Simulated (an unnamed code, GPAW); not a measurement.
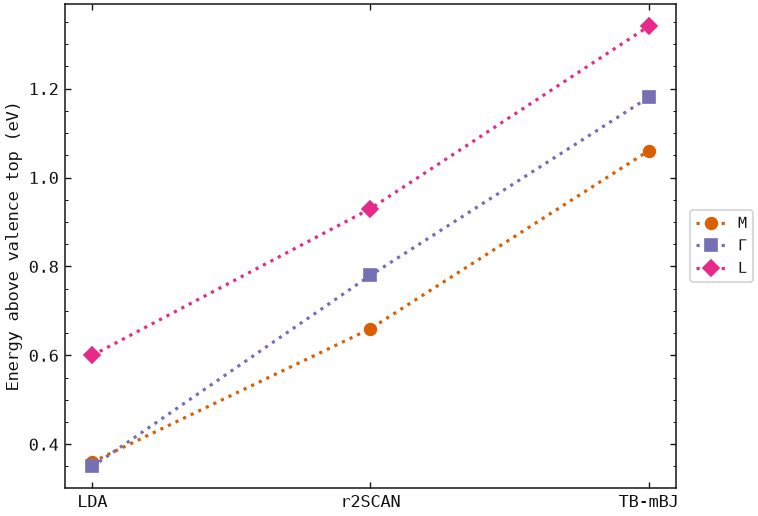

Lowest conduction level at each named k point, counted from the valence-band top at Γ, by several methods on one cell of wurtzite GeSi, space group P6_3mc, 4 atoms in the cell; a = 3.904 Å, c = 6.451 Å (hexagonal axes). All runs are without spin-orbit coupling and carry no moments.

| method | program | M (eV) | Γ (eV) | L (eV) |
| --- | --- | --- | --- | --- |
| LDA | unnamed code | 0.36 | 0.35 | 0.60 |
| r2SCAN | GPAW | 0.66 | 0.78 | 0.93 |
| TB-mBJ | GPAW | 1.06 | 1.18 | 1.34 |

Q: One method is left out: HSE06. Predict its row. It was run as: HSE06, unnamed-code PAW, 6×6×4 k mesh, 420 eV cutoff, Fermi-Dirac smearing of 0.05 eV (unnamed code).

A: HSE06 gives 0.98 eV at M, 1.10 eV at Γ and 1.27 eV at L, which is +0.62 eV from LDA at M.

Q: Does HSE06 shift these levels rigidly from LDA?

A: The shifts are +0.62 eV at M, +0.75 eV at Γ and +0.67 eV at L, and at points that aren't plotted +0.80 eV (A): over the named points that both runs hold, a spread of 0.18 eV on a mean of 0.71 eV, so one shift describes them only roughly.

Q: How do the methods rank at M?

A: From low to high: LDA 0.36, r2SCAN 0.66, HSE06 0.98, TB-mBJ 1.06 eV. Too close to rank are HSE06 against TB-mBJ (different programs, potentials and cutoffs).

Settings. LDA: unnamed-code PAW, 8×8×4 k mesh, 420 eV cutoff, Fermi-Dirac smearing of 0.05 eV (unnamed code). r2SCAN: GPAW PAW data sets (gpaw-data 1.2.1), 6×6×4 k mesh, 600 eV cutoff, Fermi-Dirac smearing of 0.05 eV (GPAW 26.7.0). TB-mBJ: GPAW PAW data sets for LDA (gpaw-data 1.2.1), 6×6×4 k mesh, 600 eV cutoff, Fermi-Dirac smearing of 0.05 eV (GPAW 26.7.0).

These are four of the 20 methods that were run on this cell. The runs come from different programs and meshes, which adds differences of its own. Spin-orbit coupling is left out, which matters for Ge. The PAW data sets were made with another functional. The cell comes from a database of computed structures, and whether it is the stable form of this composition wasn't checked. LDA, GGA and most meta-GGA functionals understate gaps. HSE06: the k mesh is thin for exact exchange. TB-mBJ: this is a model potential built to give gaps, with no total energy.

Wall-clock times with 4 atoms in the input: LDA band structure in the unnamed code, 18 s on one thread; HSE06 band structure in the unnamed code, 87 s on one NVIDIA H100 GPU, with 2 threads. They ran on 1 to 2 threads, plus one NVIDIA H100 GPU for one of the runs. The times give a sense of scale, and aren't a controlled comparison. The hosts were shared, and the unnamed code was a development build.
